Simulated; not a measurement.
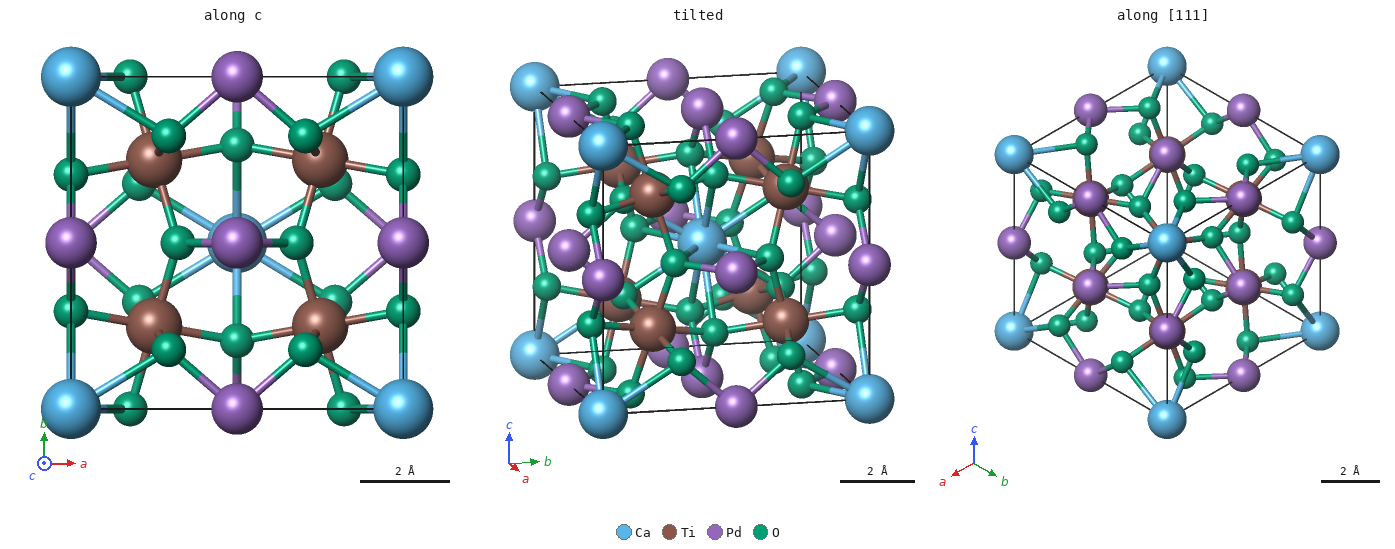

A ball-and-stick rendering, viewed along the c axis, slightly off an axis and along [111]. One conventional unit cell is framed, with atoms on its boundary repeated.

A stick is drawn for Ca–O up to 3.15 Å, O–Pd up to 2.57 Å, O–Ti up to 2.49 Å (cut-off distances).

The composition is CaTi₄Pd₃O₁₂.

What lies around Ca?

Each Ca has twelve O at about 2.6 Å. Not all metal-metal contacts are counted.

How many neighbours does O have, and of what kind?

Each O has two Ti, one Ca and one Pd (about 2.0 Å to Ti, 2.6 Å to Ca, 2.0 Å to Pd).

Does the bonding give isolated units, chains, sheets or a framework?

The bonds build a three-dimensional framework.

The cell started as a measured structure from the Crystallography Open Database. The atoms were relaxed in a fixed cell with the program, DFT, PBE, plane-wave PAW, scalar-relativistic.

At this level of theory the cell isn't at rest (compressed, at 5 GPa), so its distances can differ from those at equilibrium, the more so the softer the solid.

The run behind this (20 atoms in its input) took 65 s (wall time) on one thread of Arm Neoverse V1. The command was `dft run input.yaml --threads 1 --pin off --max-ram 2560MiB --backend cpu --events-out ev --progress --plain --runs-dir out`. The host was shared, so the time is rough. The program was a development build.
